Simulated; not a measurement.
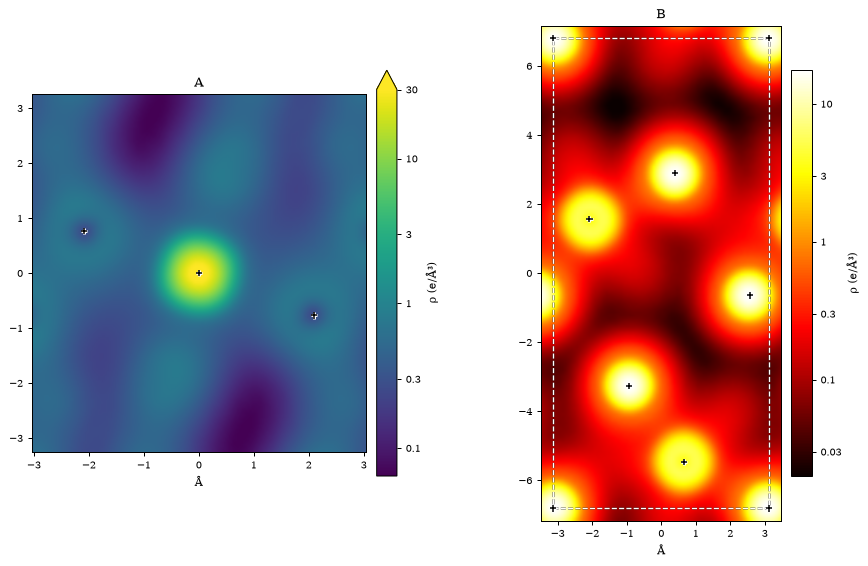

The valence electron density of 2 systems, each on a plane through atoms (crosses mark nuclei in the plane).

Computed with DFT PBE+D3(BJ), scalar-relativistic, plane waves, PAW.

System 1: Te2W, the (100) plane of the conventional cell. Space group Pmn2₁.

```
CELL_PARAMETERS angstrom
3.48331 0.00000 0.00000
0.00000 6.26426 0.00000
0.00000 0.00000 13.63493
ATOMIC_POSITIONS crystal
Te 0.50000 0.70880 0.90123
Te 0.00000 0.29120 0.40123
Te 0.00000 0.64183 0.66116
Te 0.50000 0.35817 0.16116
Te 0.50000 0.14488 0.61334
Te 0.00000 0.85512 0.11334
Te 0.00000 0.20235 0.85367
Te 0.50000 0.79765 0.35367
W 0.00000 0.45963 0.01546
W 0.50000 0.54037 0.51546
W 0.50000 0.10407 0.99934
W 0.00000 0.89593 0.49934
```

System 2: FeB4, the (111) plane of the conventional cell. Space group Pnnm; computed without spin polarisation.

```cif
data_structure
_symmetry_space_group_name_H-M 'P 1'
_symmetry_Int_Tables_number 1
_cell_length_a 4.4743
_cell_length_b 5.2563
_cell_length_c 2.9797
_cell_angle_alpha 90.000
_cell_angle_beta 90.000
_cell_angle_gamma 90.000
_cell_volume 70.08
loop_
_atom_site_label
_atom_site_type_symbol
_atom_site_fract_x
_atom_site_fract_y
_atom_site_fract_z
_atom_site_occupancy
Fe1 Fe 0.00000 0.00000 0.00000 1
Fe2 Fe 0.50000 0.50000 0.50000 1
B1 B 0.24972 0.31226 0.00000 1
B2 B 0.75028 0.68774 0.00000 1
B3 B 0.74972 0.18774 0.50000 1
B4 B 0.25028 0.81226 0.50000 1
B5 B 0.33925 0.12604 0.50000 1
B6 B 0.66075 0.87396 0.50000 1
B7 B 0.83925 0.37396 0.00000 1
B8 B 0.16075 0.62604 0.00000 1
```

Question: Match each panel to its system.

Answer: Panel A is system 2, FeB4: the plane holds Fe and B. Panel B is system 1, Te2W: the plane holds Te and W. Te–W (2.72 Å): ρ is about 0.45 e/Å³ halfway.

Time and hardware: of two timed runs behind this (PBE+D3(BJ) cell relaxation; inputs of 10 to 12 atoms), the shorter took 44 s of wall time and the longer 6.2 min, on 4 to 8 threads of Arm Neoverse V2 or Intel Xeon Platinum 8375C (Ice Lake). Launch command of the longer: `dft run input.yaml --threads 8 --pin off --max-ram 22528MiB --backend cpu --events-out ev --progress --plain --runs-dir out`. The hosts were shared, and the program was a development build.
